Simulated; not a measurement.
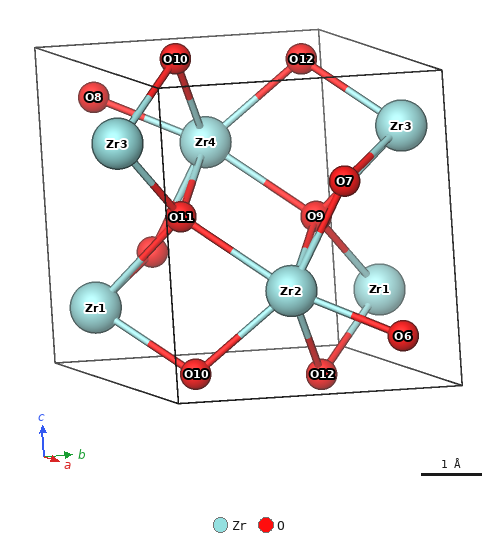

**Figure 1.** The structure (ball-and-stick view of the cell of the calculation, seen slightly off an axis; atoms are numbered from 1 in the order of the input). Near neighbours in the crystal (not all of them lie inside the picture): Zr has 7 O at 2.05 to 2.26 Å; O has 3 Zr at 2.05 to 2.16 Å; O has 4 Zr at 2.14 to 2.26 Å.

## Run report: ZrO2, field-gradient calculation

ZrO2 (P2₁/c, 12 atoms in the cell), computed with DFT, PBE, plane-wave PAW, default files, scalar-relativistic, frozen cores, no spin polarisation.

The structure derives from an entry of the Crystallography Open Database. Figures and captions count atoms from 1; the log counts them from 0 in places.

Input
```yaml
crystal:
  lattice:
    - [5.14204, 0.0, 0.0]
    - [0.0, 5.20869, 0.0]
    - [-0.8464447908, 0.0, 5.241990369]
  atoms:
    - { symbol: Zr, position: [0.2751, 0.0386, 0.209] }
    - { symbol: Zr, position: [0.7249, 0.5386, 0.291] }
    - { symbol: Zr, position: [0.7249, 0.9614, 0.791] }
    - { symbol: Zr, position: [0.2751, 0.4614, 0.709] }
    - { symbol: O, position: [0.0734, 0.3354, 0.3421] }
    - { symbol: O, position: [0.9266, 0.8354, 0.1579] }
    - { symbol: O, position: [0.9266, 0.6646, 0.6579] }
    - { symbol: O, position: [0.0734, 0.1646, 0.8421] }
    - { symbol: O, position: [0.4506, 0.7581, 0.4795] }
    - { symbol: O, position: [0.5494, 0.2581, 0.0205] }
    - { symbol: O, position: [0.5494, 0.2419, 0.5205] }
    - { symbol: O, position: [0.4506, 0.7419, 0.9795] }
kpoints:
  mp_grid: { grid: [5, 5, 5] }
scf:
  occupations: { method: fermi_dirac, width: 0.01 }
hamiltonian:
  xc: pbe
  pseudopotentials: { kind: paw, frozen_core: stored }
output:
  forces: true
  stress: true
  populations: true
  efg: { quadrupole_moments_barn: { Zr: -0.176, O: -0.02558 } }
```

Run on 2 threads of Arm Neoverse N1, 54 GiB of memory available, shared host.

Run as:
```bash
dft run input.yaml --threads 2 --pin off --max-ram 4096MiB --backend cpu --events-out ev --progress --plain --runs-dir out
```

What the program printed
```
Zr: output.efg is read without spin–orbit coupling, which moves field gradients at and beside such atoms by some per cent and up to a factor of two; PAW files take it under magnetization.noncollinear and magnetization.spin_orbit
Engine: dft, aarch64-unknown-linux-gnu
Pseudopotentials: kind: paw
Pseudopotential: Zr, paw, valence charge 12, recommended cutoff 420 eV (normal), Zr.paw
Pseudopotential: O, paw, valence charge 6, recommended cutoff 420 eV (normal), O.paw
Functional definition: PBE
  parameter kappa = 0.804
  parameter beta = 0.06672455060314922
  exchange = pbe_x(kappa = kappa, mu = beta*pi^2/3)
  correlation = pbe_c(beta = beta)
Crystal: 12 atoms, lattice volume = 140.398 Å³
Basis set: ecut = 420 eV, 2747 PW (Γ), exchange–correlation on 72×72×72 points (8 copies of the dense FFT grid, shifted against one another)
Bands: 60, of which v1, the nominal top of the filled ones, is band 48 counted from 1 (47 counted from 0)
Symmetry: 4 space group operations
Space group: P21/c (ITA 14), of the structure as read, at distance tolerance 5.2e-5 Å
k-points: 39 of 125
Non-local potential: Zr, projectors of the file, l = 0: 3, l = 1: 2, l = 2: 2, l = 3: 2
Non-local potential: O, projectors of the file, l = 0: 2, l = 1: 2, l = 2: 1
PAW form: soft (Blöchl's): semilocal exchange-correlation on the pseudo side does not see the compensation charge
PAW one-centre angular grid: Zr, 590 points (default); XC on 64 Gauss nodes
PAW one-centre angular grid: O, 110 points (default); XC on 64 Gauss nodes
Initial density: superposition of atomic densities (neutral atoms: chi_scale 0, normalization atom), corrected by the library's trained network
Initial wavefunctions: pseudopotential atomic-orbital guess
Functional: x = pbe(κ = 0.804, μ = 0.2195149727645171), c = pbe(β = 0.06672455060314922)
SCF iter   1: F=—  HF=-21296.053358 eV  |F-HF|=—  |Δ(HF+E_count)|=         —  Δρ=3.55e-3  dr2=6.17e-3  ethr=1.77e-3  ⟨swp⟩=5.1  Hψ=8704  notcnv=0  defer=32
preconditioner: auto → Resta (q_TF=auto, 2.561 Å⁻¹)  ε∞=4.1  [insulator: Δε(μ)=3.770 eV  Ē_g=16.720 eV  σ=0.010 eV  W_gap=1.00  n_scr=34 (ndim 8)  ℏωp=29.4 eV  f_vac=0.026  D(μ)=0.00/eV (n_scr^D=0)  ε∞_Penn≈4.1]
SCF iter   2: F=—  HF=-21296.053779 eV  |F-HF|=—  |Δ(HF+E_count)|=   4.21e-4  Δρ=1.84e-3  dr2=1.23e-3  ethr=6.43e-6  ⟨swp⟩=2.3  Hψ=4829  notcnv=0  defer=239
SCF iter   3: F=—  HF=-21296.054668 eV  |F-HF|=—  |Δ(HF+E_count)|=   8.89e-4  Δρ=7.72e-4  dr2=3.24e-4  ethr=1.28e-6  ⟨swp⟩=2.0  Hψ=3266  notcnv=0  defer=239
SCF iter   4: F=—  HF=-21296.054936 eV  |F-HF|=—  |Δ(HF+E_count)|=   2.68e-4  Δρ=9.39e-5  dr2=7.75e-6  ethr=3.38e-7  ⟨swp⟩=2.2  Hψ=3623  notcnv=0  defer=239
SCF iter   5: F=—  HF=-21296.054909 eV  |F-HF|=—  |Δ(HF+E_count)|=   2.67e-5  Δρ=5.73e-5  dr2=3.64e-6  ethr=8.07e-9  ⟨swp⟩=2.0  Hψ=3719  notcnv=0  defer=239
SCF iter   6: F=—  HF=-21296.054909 eV  |F-HF|=—  |Δ(HF+E_count)|=   2.37e-7  Δρ=1.59e-5  dr2=3.52e-7  ethr=3.80e-9  ⟨swp⟩=2.0  Hψ=3233  notcnv=0  defer=239
SCF iter   7: F=-21296.054909 eV  HF=-21296.054909 eV  |F-HF|=2.89e-8  |Δ(HF+E_count)|=   1.45e-7  Δρ=4.18e-6  dr2=2.59e-8  ethr=1.04e-10  ⟨swp⟩=10.6  Hψ=9035  notcnv=0
SCF 1 converged in 7 iterations: F = -21296.054909 eV  dr2 = 2.59e-8
  greatest PAW one-centre occupation: 0.995 electrons in one spin orbital (limit 2), on the Zr atom at site 3 (counted from 0), in its partial waves of l = 0
```

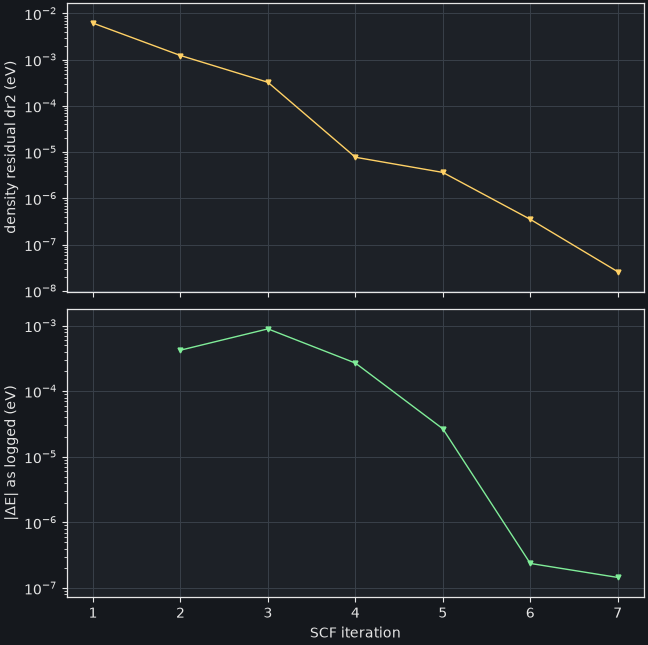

**Figure 2.** Convergence of the self-consistent field: density residual dr2 and size of the energy change against the SCF iteration. The residual falls at every step.

```
SCF converged after 7 iterations
Free energy (F): -21296.054909 eV
Harris-Foulkes:  -21296.054909 eV  (|F-HF|=2.89e-8)
Internal energy: -21296.054909 eV  (E = F + TS)
E sigma→0 (E₀):  -21296.054909 eV
Fermi energy:    12.387151 eV
--- Per-component energies (eV) ---
  E_band       = -358.432962
  E_kinetic    = 2752.667321
  E_local      = -5071.168870  (includes V_loc(G=0)·N_el)
  E_nonlocal   = 685.750651
  E_hartree    = 1702.963094
  E_xc         = -1247.695458
  E_vxc        = -1530.982547  (∫ρ·V_xc dr)
  E_paw        = -13076.094959  (= ΣΔE_a)
  E_vpaw       = -600.651023  (= ΣTr[D̂ρ^β])
  E_aug_tail   = 0.019932  (compensation charges beyond the density's cutoff)
  E_ewald      = -7042.496619
  E_smearing   = -0.000000  (= −TS)
  E_closure    = 0.000000  (closes the sum)
  Σ components = -21296.054909   (vs F -21296.054909, Δ=0.00e0)
--- Forces (eV/Å), atoms counted from 1 ---
  atom   1  Zr     0.24108691     0.10249100     0.10217124
  atom   2  Zr    -0.24108691     0.10249100    -0.10217124
  atom   3  Zr    -0.24108691    -0.10249100    -0.10217124
  atom   4  Zr     0.24108691    -0.10249100     0.10217124
  atom   5  O     -0.23120647     0.10144964    -0.06923757
  atom   6  O      0.23120647     0.10144964     0.06923757
  atom   7  O      0.23120647    -0.10144964     0.06923757
  atom   8  O     -0.23120647    -0.10144964    -0.06923757
  atom   9  O     -0.14556583    -0.03948891    -0.03482270
  atom  10  O      0.14556583    -0.03948891     0.03482270
  atom  11  O      0.14556583     0.03948891     0.03482270
  atom  12  O     -0.14556583     0.03948891    -0.03482270
  max |Σ_I F_I| component: 3.47e-17 eV/Å
--- Stress (GPa, compression-positive) ---
        5.713839       0.000000       0.332269
        0.000000       5.680207       0.000000
        0.332269       0.000000       5.124438
  P = ⅓ Tr σ = 5.5062 GPa (55.062 kbar)
--- PAW observables at the nuclei: V_zz in 10²¹ V/m², potentials from the cell's mean, atoms counted from 1 ---
  atom   1  Zr V_zz =    +5.588577   η = 0.2587   by run symmetry: allowed   C_q = -23.7831 MHz
            electrostatic potential = -5925.543151 V   contact ρ = none
  atom   2  Zr V_zz =    +5.588577   η = 0.2587   by run symmetry: allowed   C_q = -23.7831 MHz
            electrostatic potential = -5925.543151 V   contact ρ = none
  atom   3  Zr V_zz =    +5.588577   η = 0.2587   by run symmetry: allowed   C_q = -23.7831 MHz
            electrostatic potential = -5925.543151 V   contact ρ = none
  atom   4  Zr V_zz =    +5.588577   η = 0.2587   by run symmetry: allowed   C_q = -23.7831 MHz
            electrostatic potential = -5925.543151 V   contact ρ = none
  atom   5  O  V_zz =    +1.213768   η = 0.4705   by run symmetry: allowed   C_q = -0.7507 MHz
            electrostatic potential = -627.892964 V   contact ρ = none
  atom   6  O  V_zz =    +1.213768   η = 0.4705   by run symmetry: allowed   C_q = -0.7507 MHz
            electrostatic potential = -627.892964 V   contact ρ = none
  atom   7  O  V_zz =    +1.213768   η = 0.4705   by run symmetry: allowed   C_q = -0.7507 MHz
            electrostatic potential = -627.892964 V   contact ρ = none
  atom   8  O  V_zz =    +1.213768   η = 0.4705   by run symmetry: allowed   C_q = -0.7507 MHz
            electrostatic potential = -627.892964 V   contact ρ = none
  atom   9  O  V_zz =    +1.110583   η = 0.5912   by run symmetry: allowed   C_q = -0.6869 MHz
            electrostatic potential = -627.472110 V   contact ρ = none
  atom  10  O  V_zz =    +1.110583   η = 0.5912   by run symmetry: allowed   C_q = -0.6869 MHz
            electrostatic potential = -627.472110 V   contact ρ = none
  atom  11  O  V_zz =    +1.110583   η = 0.5912   by run symmetry: allowed   C_q = -0.6869 MHz
            electrostatic potential = -627.472110 V   contact ρ = none
  atom  12  O  V_zz =    +1.110583   η = 0.5912   by run symmetry: allowed   C_q = -0.6869 MHz
            electrostatic potential = -627.472110 V   contact ρ = none
--- Band table (eV; the first three rows and the last of 39) ---
  k-point 0: bands = ["-36.9483", "-36.8868", "-36.8774", "-36.8770", "-15.6089", "-15.5457", "-15.5342", "-15.1970", "-15.1076", "-15.0550", "-14.9951", "-14.9607", "-14.9192", "-14.8903", "-14.8478", "-14.7675", "-7.0512", "-6.0767", "-5.8816", "-5.7915", "-5.2834", "-5.2002", "-4.9668", "-4.8482", "5.5442", "5.5561", "6.0197", "6.1570", "6.1835", "6.5343", "7.3322", "7.4529", "7.7168", "7.9585", "7.9831", "8.0760", "8.7063", "8.7403", "8.7853", "8.8194", "8.9706", "9.3886", "9.4745", "9.7367", "9.9205", "10.0961", "10.3514", "10.5102", "14.5721", "14.9639", "15.2574", "15.4957", "15.5564", "16.0448", "16.1469", "16.3975", "16.4610", "17.0324", "17.0962", "17.1278"]
  k-point 1: bands = ["-36.9422", "-36.8916", "-36.8781", "-36.8776", "-15.5714", "-15.5094", "-15.4758", "-15.2376", "-15.1654", "-15.0247", "-14.9889", "-14.9850", "-14.9248", "-14.8894", "-14.8567", "-14.8292", "-6.8919", "-6.0269", "-5.8643", "-5.7667", "-5.3334", "-5.2696", "-5.0574", "-4.8909", "5.6452", "5.7338", "6.1060", "6.2524", "6.4305", "6.6648", "7.2100", "7.4337", "7.5758", "7.8225", "7.9826", "8.1913", "8.3566", "8.6186", "8.7156", "8.9557", "9.0254", "9.1941", "9.3691", "9.7020", "9.8686", "10.0565", "10.2389", "10.3749", "14.6341", "14.9633", "15.0611", "15.4327", "15.8249", "16.0435", "16.3242", "16.3597", "16.6029", "16.7514", "17.1205", "17.4987"]
  k-point 2: bands = ["-36.9263", "-36.9067", "-36.8785", "-36.8781", "-15.4660", "-15.4210", "-15.3570", "-15.3074", "-15.2763", "-15.0999", "-14.9744", "-14.9687", "-14.9496", "-14.9244", "-14.8840", "-14.8762", "-6.4830", "-6.0073", "-5.9076", "-5.8281", "-5.3615", "-5.2429", "-5.2348", "-5.0384", "5.9019", "6.1226", "6.2875", "6.4709", "6.9238", "6.9344", "7.0945", "7.1543", "7.1897", "7.8328", "7.8673", "8.0134", "8.0935", "8.4467", "8.4540", "8.9456", "8.9459", "9.1385", "9.2525", "9.7093", "9.8613", "9.9481", "10.0328", "10.1586", "14.7565", "14.9093", "15.0415", "15.1870", "16.0571", "16.0579", "16.5102", "16.5503", "16.5916", "16.6418", "17.2523", "17.4494"]
  k-point 38: bands = ["-36.9160", "-36.9060", "-36.8854", "-36.8818", "-15.5415", "-15.5076", "-15.4400", "-15.3700", "-15.1617", "-15.0599", "-14.9921", "-14.9553", "-14.9059", "-14.8847", "-14.8511", "-14.8287", "-6.3984", "-6.1657", "-5.9079", "-5.8476", "-5.3472", "-5.3021", "-5.0628", "-5.0374", "6.0729", "6.2344", "6.4438", "6.4763", "6.6090", "6.8513", "6.9720", "7.0502", "7.4719", "7.8067", "7.9641", "8.2387", "8.2763", "8.3688", "8.7333", "8.9576", "9.0349", "9.2648", "9.3412", "9.4027", "9.6337", "9.7298", "9.7878", "9.8887", "14.8159", "14.9278", "15.1399", "15.3590", "15.7690", "15.8239", "16.0134", "16.1590", "16.3671", "16.5852", "17.1679", "17.4368"]
--- Löwdin populations: 12 sites ---
  site symbol       q [e]
     0     Zr     10.5616
     1     Zr     10.5616
     2     Zr     10.5616
     3     Zr     10.5616
     4      O      6.6450
     5      O      6.6450
     6      O      6.6450
     7      O      6.6450
     8      O      6.6930
     9      O      6.6930
    10      O      6.6930
    11      O      6.6930
  spilling = 0.004180 (of n_electrons = 96.000000)
```

File populations.tsv
```
# site	symbol	l	j	q
# orbitals = lowdin
# n_electrons = 96.000000
# spilling = 0.004180
0	Zr	0_4S	-	1.951767
0	Zr	0_5S	-	0.408946
0	Zr	1_4P	-	5.979360
0	Zr	2_4D	-	2.221564
1	Zr	0_4S	-	1.951767
1	Zr	0_5S	-	0.408946
1	Zr	1_4P	-	5.979360
1	Zr	2_4D	-	2.221564
2	Zr	0_4S	-	1.951767
2	Zr	0_5S	-	0.408946
2	Zr	1_4P	-	5.979360
2	Zr	2_4D	-	2.221564
3	Zr	0_4S	-	1.951767
3	Zr	0_5S	-	0.408946
3	Zr	1_4P	-	5.979360
3	Zr	2_4D	-	2.221564
4	O	0_2S	-	1.710720
4	O	1_2P	-	4.934289
5	O	0_2S	-	1.710720
5	O	1_2P	-	4.934289
6	O	0_2S	-	1.710720
6	O	1_2P	-	4.934289
7	O	0_2S	-	1.710720
7	O	1_2P	-	4.934289
8	O	0_2S	-	1.718115
8	O	1_2P	-	4.974926
9	O	0_2S	-	1.718115
9	O	1_2P	-	4.974926
10	O	0_2S	-	1.718115
10	O	1_2P	-	4.974926
11	O	0_2S	-	1.718115
11	O	1_2P	-	4.974926
```

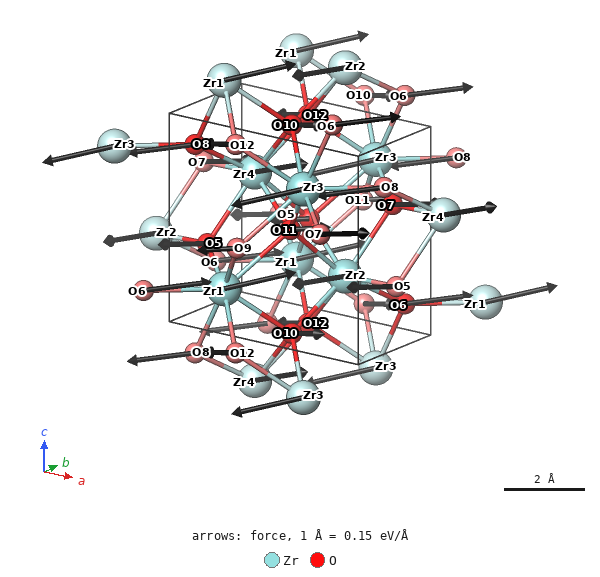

**Figure 3.** Forces on the atoms as black arrows (ball-and-stick view of the cell of the calculation, seen slightly off an axis; neighbours outside the cell are drawn fainter; atoms are numbered from 1 in the order of the input). The largest act on all 4 Zr atoms (0.28 eV/Å); O5, O6, O7, O8 (0.26 eV/Å); O9, O10, O11, O12 (0.15 eV/Å). The geometry is not a stationary point of this energy.

Results in brief

| quantity | value |
| --- | --- |
| outcome | converged |
| space group (tolerance 0.01 Å) | P2₁/c (14) |
| electrons treated | 96 |
| free energy | −21296.0549 eV |
| Fermi energy | 12.387 eV |
| gap on the k-point mesh | 3.76 eV |
| pressure | 5.51 GPa |
| field gradient V_zz (10²¹ V/m²) | Zr 5.59, Zr 5.59, Zr 5.59, Zr 5.59, O 1.21, O 1.21, O 1.21, O 1.21 (the first 8 of 12 sites) |
| largest force (length of the vector), held atoms and coordinates included | 0.281 eV/Å |
| wall time | 26 s (CPU time 50 s) |
| peak memory | 0.56 GiB |

Notes

The program warns: the field gradients leave out spin–orbit coupling. The cell is under a pressure of 5.5 GPa at this level, so it is not at its equilibrium volume.
